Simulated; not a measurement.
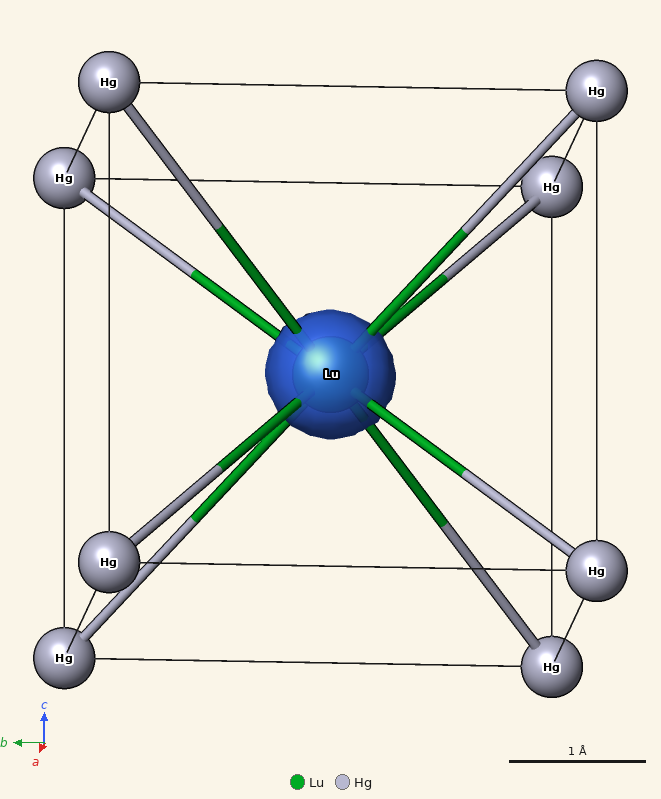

LuHg. Density of the Kohn–Sham states from −5.9 to −3.0 eV about the Fermi level (the middle third of the occupied valence band), scaled to one electron a cell: blue surface at 0.6 1/Å³, in the conventional cell seen at an oblique angle.

Space group Pm-3m; the calculation finds a residual pressure of about 3 GPa at this fixed cell. Spin-orbit coupling, left out here, splits and shifts the levels of such heavy elements, by tenths of an eV up to several eV.

All numbers below come from DFT PBE, scalar-relativistic, plane waves, PAW.

In a PAW calculation such maps are meaningful between the atoms, not at the nuclei.

Which atoms and orbitals make up these states?

Projected on a minimal set of atomic orbitals (Löwdin), they are Lu 4f (90 %) (semilocal functionals place f levels too near the Fermi level).
- In space (atomic cells sized by Bader volumes) the density divides as Lu about 90 % and Hg about 10 %.
- It nearly vanishes midway along the shortest Hg–Lu contact.
- Little of the density lies between the atoms' surroundings.

Run times: of two timed runs behind this (inputs of 2 atoms), the shorter took 9.9 s of wall time and the longer 23 s, on one thread of Arm Neoverse N1. Launch command: `dft run input.yaml --threads 1 --pin off --max-ram 2560MiB --backend cpu --events-out ev --progress --plain --runs-dir out`. The hosts were shared, and the program was a development build.
